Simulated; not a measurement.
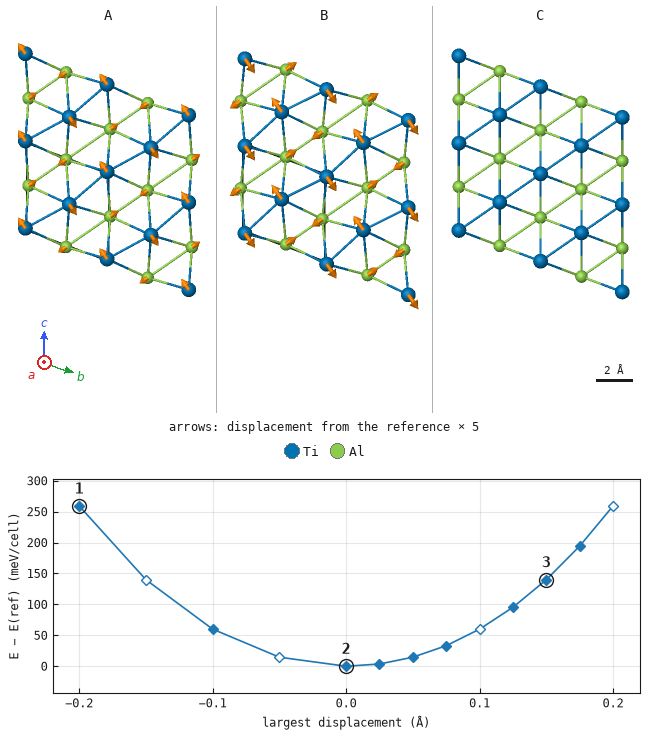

Solid TiAl (P4/mmm): a normal mode of wave vector (0, 1/2, 1/2) of the primitive cell, folded into a doubled cell, is frozen in with the cell fixed, the amplitude being the largest displacement of an atom. The frames are shuffled; the numbered points of the plot belong to them. Hollow markers are points alike by symmetry, not computed again. Style: ball-and-stick. Shown: the cell of the calculation, repeated 2 × 2 × 2 with one cell outlined, along the a axis. Orange arrows: displacements from the reference.

Method: DFT PBEsol, scalar-relativistic, plane waves, PAW. Set-up: plane-wave cutoff 420 eV; k-point mesh 22 × 14 × 14; occupations gaussian; smearing width 0.15 eV; no spin polarisation. Energies (free energies at the smearing named) are counted from the relaxed crystal.

Match the frames to the points.

Point 1 is frame B (the amplitude −0.20 Å, 259.2 meV/cell); 2 is frame C (the amplitude 0.00 Å, 0.0 meV/cell); 3 is frame A (the amplitude 0.15 Å, 139.9 meV/cell). The harmonic wavenumber of the mode is 158 cm⁻¹, a stable vibration. The lowest computed point lies at the amplitude 0.00 Å (0.0 meV/cell). At the ends of the scan the energy is 259.2 meV/cell (−0.20 Å) and 259.2 meV/cell (0.20 Å). The well is symmetric. At the highest point the shortest interatomic distance is 2.49 Å, against 2.79 Å in the reference. The distortion takes the space group from P4/mmm to Cmmm.

Wall time of the runs, where recorded: PBEsol single point (9 runs, 4 atoms), 24 to 33 s each; PBEsol phonon run, 4 min. They ran on 2 threads of Intel Xeon Platinum 8259CL (Skylake/Cascade Lake). Launch command: `dft run input.yaml --threads 2 --pin off --max-ram 5120MiB --backend cpu --events-out ev --progress --plain --runs-dir out`. The times give a sense of scale, and aren't a controlled comparison. The hosts were shared with other jobs. The program was a development build.
